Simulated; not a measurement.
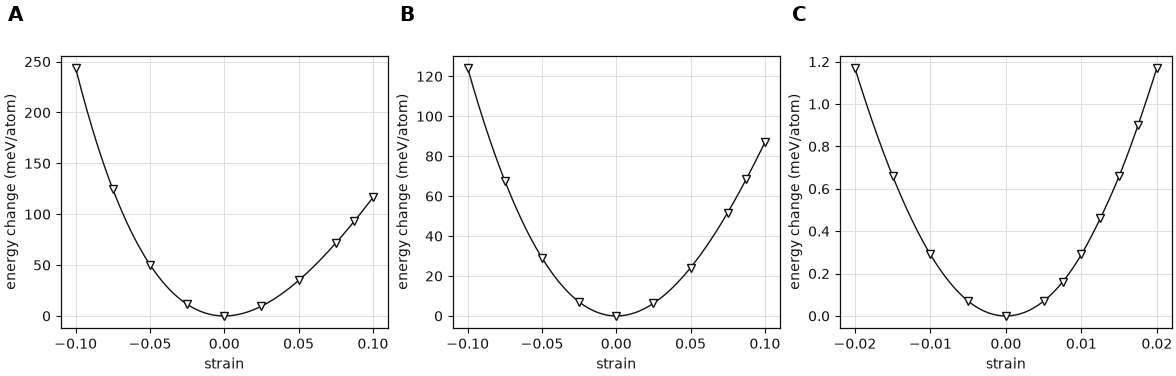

Each panel shows the energy change against strain for one of these solids: Al₂Cu, Fm-3m (No. 225), 15.7 Å³/atom, strain pattern [0, 1, 0, 0, 0, 0]; SnO, P4/nmm (No. 129), 17.9 Å³/atom, strain pattern [0, 0, 0, 1, 0, 0]; TiC, Fm-3m (No. 225), 10.1 Å³/atom, strain pattern [0, 0, 1, 0, 0, 0].

Computed with an electronic-structure code: homogeneous strain of a crystal along one Voigt pattern with engineering shear, fractional coordinates fixed, by plane-wave density functional theory with PAW datasets, free energies less that of the undisturbed cell, pressure positive in compression; scalar-relativistic. Level: r2SCAN, no spin polarisation.

**Which panel belongs to which solid?**

A is TiC (energy change from 0 meV/atom to 244 meV/atom); B is Al₂Cu (energy change from 0 meV/atom to 124 meV/atom); C is SnO (energy change from 0.00 meV/atom to 1.17 meV/atom).

For TiC, limits of the calculation: reference crystal is not relaxed.

Cost: 29 of the runs behind this (r2SCAN single point; inputs of 2 to 8 atoms) took 9.6 to 59 s of wall time each (median 38 s), on 1 to 2 threads of various AMD EPYC and Intel Xeon processors. The hosts were shared, so the times are rough. The program was a development build.
